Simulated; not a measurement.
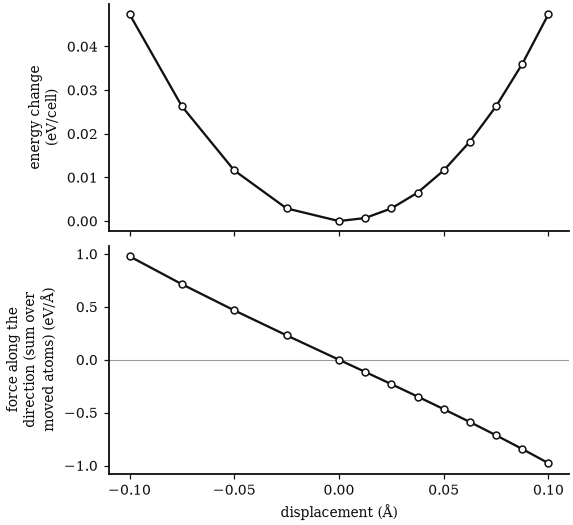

Plotted: energy change and force along the direction (sum over moved atoms) against displacement for KMgF₃, space group Pm-3m (No. 221).

The given structure:
```xyz
5
Lattice="3.9859 0.0000 0.0000 0.0000 3.9859 0.0000 0.0000 0.0000 3.9859" Properties=species:S:1:pos:R:3 pbc="T T T"
K     1.9929    1.9929    1.9929
Mg    0.0000    0.0000    0.0000
F     1.9929    0.0000    0.0000
F     0.0000    1.9929    0.0000
F     0.0000    0.0000    1.9929
```

Computed with an electronic-structure code: all atoms of one element of a crystal moved along a line, all else fixed, by plane-wave density functional theory with PAW datasets, free energies less that of the undisturbed cell; scalar-relativistic. Level: PBEsol, no spin polarisation.

wave cutoff 420 eV; k mesh 6×6×6; occupations Gaussian; smearing width 0.05 eV; k shift (0, 0, 0) (mesh steps); start as given; moved element Mg; direction (0, 0, 1) (Cartesian unit vector).

The points at displacement −0.075, −0.025, 0.05 and 0.1 follow from computed ones by symmetry.

### Is the given structure stable along this path?

Yes: the energy rises on both sides of the starting structure, which is therefore a minimum along this path.

### What does the force along the direction (sum over moved atoms) do across the range?

It falls from 0.98 eV/Å at displacement −0.1000 Å to −0.98 eV/Å at 0.1000 Å, and changes sign near 0.000 Å.

Limits of the calculation: reference crystal is not relaxed.

Run times: 9 of the runs behind this (PBEsol single point; inputs of 5 atoms) needed 1.9 to 7 s of wall time each (median 6.7 s), on one thread of Arm Neoverse V1 (where recorded). Some hosts were shared with other jobs. The program was a development build.
